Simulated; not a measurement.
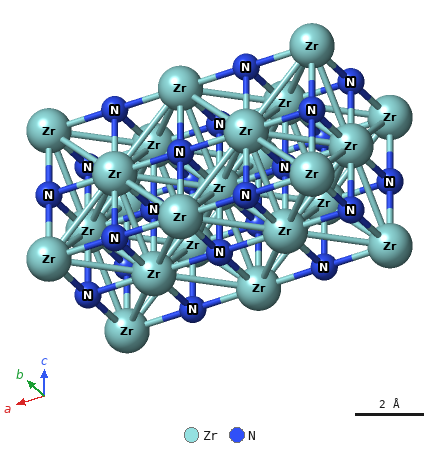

Crystalline ZrN (set up in Fm-3m), before the relaxation. Style: ball-and-stick. Shown: the conventional cell (4 times the calculation's cell), repeated 2 × 1 × 1 with one cell outlined, from a free direction. Lengths and directions refer to the drawn axes.

Case: relaxed at 4 GPa.

Method: DFT PBEsol, scalar-relativistic, plane waves, PAW.

Input
```yaml
crystal:
  lattice:
    - [0.0, 2.276540574, 2.276540574]
    - [2.276540574, 0.0, 2.276540574]
    - [2.276540574, 2.276540574, 0.0]
  atoms:
    - { symbol: Zr, position: [0.0, 0.0, 0.0] }
    - { symbol: "N", position: [0.5, 0.5, 0.5] }
basis:
  ecutwfc: 420
kpoints:
  mp_grid: { grid: [16, 16, 16] }
hamiltonian:
  xc: pbesol
scf:
  occupations: { method: fermi_dirac, width: 0.15 }
output:
  forces: true
  stress: true
  eigenvalues: true
relax:
  adjacent_minimum: "off"
  f_tol: 0.001
  max_steps: 60
  cell: { stress_tol: 0.02, p_target: 4.0 }
```

Run as
```bash
dft run input.yaml --threads 1 --pin off --max-ram 3072MiB --backend cpu --events-out ev --progress --plain --runs-dir out
```

> Predict the outcome.

After 4 accepted moves (6 points after the start) the energy has risen by 2.1 meV per atom. With the target pressure of 4 GPa, the enthalpy E + pV changes by −2.2 meV per atom. All forces vanish by symmetry, so only the cell relaxes. Pressure: 0.00 GPa at the start and 4.00 GPa at the end. The SCF was repeated twice at an unchanged geometry on a basis and grid sized afresh for the cell, which shifted the energy by 0.4 meV per atom at most. The atoms keep their places relative to the cell (all moves are under 0.005 Å). The drawn cell changes as follows: a = b = c 4.553 → 4.531 Å (−0.5 %); the volume changes by −1.4 %. Near-neighbour distances that change, for instance: Zr1–Zr1 3.220 → 3.204 Å, Zr1–N2 2.277 → 2.266 Å. The space group stays Fm-3m (No. 225).

Cost: the PBEsol cell relaxation behind this (2 atoms in its input) took 77 s of wall time on one thread of Intel Xeon at 2.5 GHz (Skylake/Cascade Lake), with a peak memory of 0.38 GiB. The host was shared with other jobs. The program was a development build.
